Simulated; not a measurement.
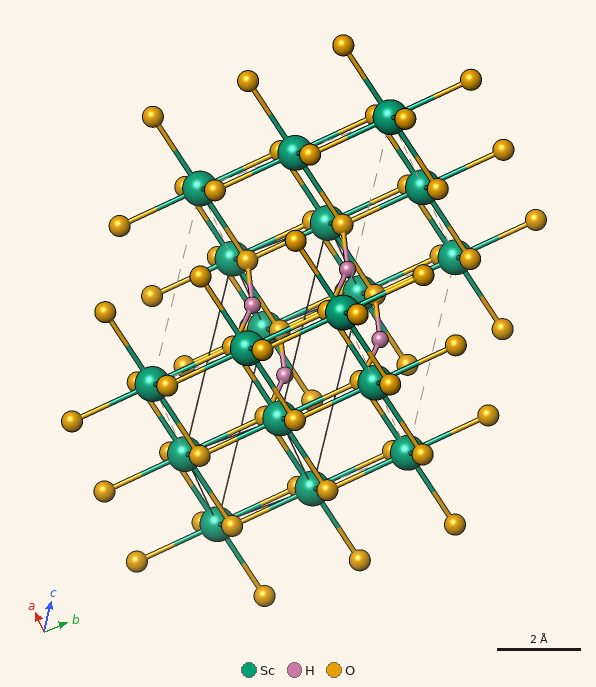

Ball-and-stick representation of a periodic structure, projected from a general direction. Solid lines give the unit cell, repeated here 2×2×1 times. Some neighbours outside the box are added.

ScHO$_{2}$, a = 3.23 Å, b = 3.23 Å, c = 4.90 Å, α = 70.74°, β = 70.74°, γ = 60.00°.

Level of theory and settings: unnamed code, DFT PBEsol, scalar-relativistic, plane waves, PAW, an energy cutoff of 420 eV, k-points about 0.25 Å⁻¹ apart, Gaussian smearing of 0.05 eV, no spin polarisation.

**What is the electronic character?**

An insulator at this level, with a gap of 3.86 eV on the k-mesh (the true edges may lie between mesh points, so the gap can be somewhat smaller).

**What is the computed pressure?**

The computed pressure is -6.8 GPa (stretched: it would shrink).

It goes back to a structure listed in the Materials Project. The cell was then strained or its atoms displaced on purpose. A calculation with the program used it as input.

At this level of theory the cell isn't at rest (stretched, at -7 GPa and force components up to 1.2 eV/Å), so its distances can differ from those at equilibrium, the more so the softer the solid.

Time and hardware: the PBEsol single point behind this (4 atoms in its input) took 15 s (wall time) on one thread (processor not recorded). The program was a development build.
